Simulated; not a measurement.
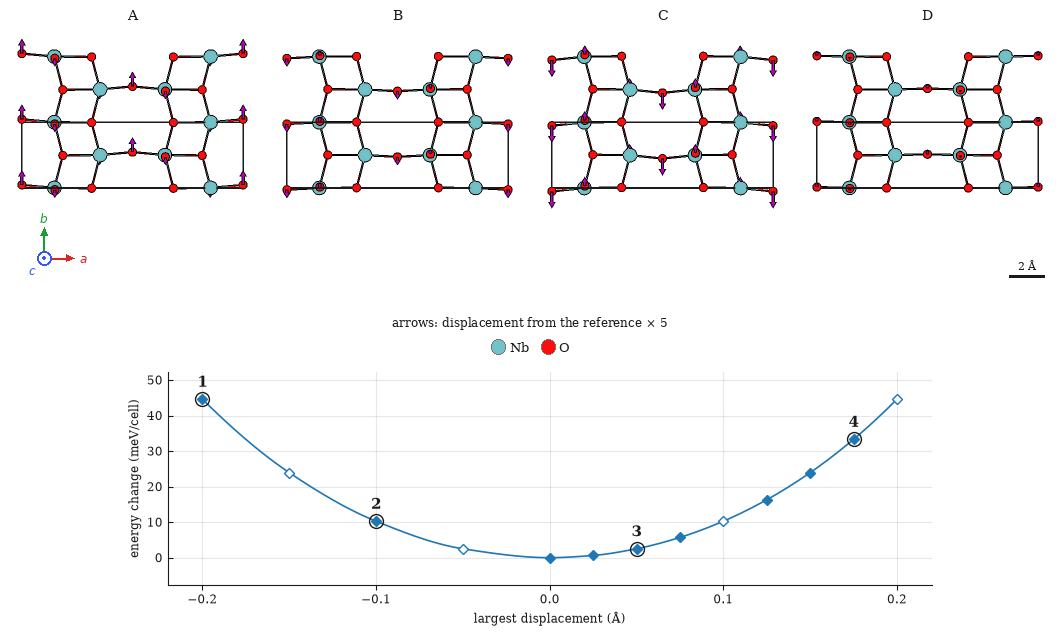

Energy scan for solid Nb2O5 (C2/m), in which a normal mode at the zone centre is frozen in with the cell fixed, the amplitude being the largest displacement of an atom. The frames are shuffled; the numbered points of the plot belong to them. Hollow markers are points alike by symmetry, not computed again. Style: ball-and-stick. Shown: the conventional cell (2 times the calculation's cell), repeated 1 × 2 × 1 with one cell outlined, along the c axis. Purple arrows: displacements from the reference. Lengths and directions refer to the drawn axes.

The calculation used an electronic-structure code, DFT PBEsol, scalar-relativistic, plane waves, PAW. (plane-wave cutoff 420 eV; k-point mesh 8 × 8 × 8; occupations gaussian; smearing width 0.05 eV; no spin polarisation). Energies (free energies at the smearing named) are counted from the relaxed crystal.

Question: Match the frames to the points.

Answer: Point 1 is frame C (the amplitude −0.20 Å, 44.6 meV/cell); 2 is frame B (the amplitude −0.10 Å, 10.3 meV/cell); 3 is frame D (the amplitude 0.05 Å, 2.5 meV/cell); 4 is frame A (the amplitude 0.175 Å, 33.3 meV/cell). The harmonic wavenumber of the mode is 144 cm⁻¹, a stable vibration. Of the computed points the lowest is at the amplitude 0.00 Å, 0.0 meV/cell. The end points stand at 44.6 meV/cell (−0.20 Å) and 44.6 meV/cell (0.20 Å). The well is symmetric. The distortion takes the space group from C2/m to C2.

Wall time of the runs, where recorded: PBEsol single point (9 runs, 7 atoms), 21 to 35 s each; PBEsol phonon run, 10 min. They ran on 2 threads of Intel Xeon at 2.7 GHz. Launch command: `dft run input.yaml --threads 2 --pin off --max-ram 5120MiB --backend cpu --events-out ev --progress --plain --runs-dir out`. This isn't a like-for-like benchmark. The hosts were shared, and the program was a development build.
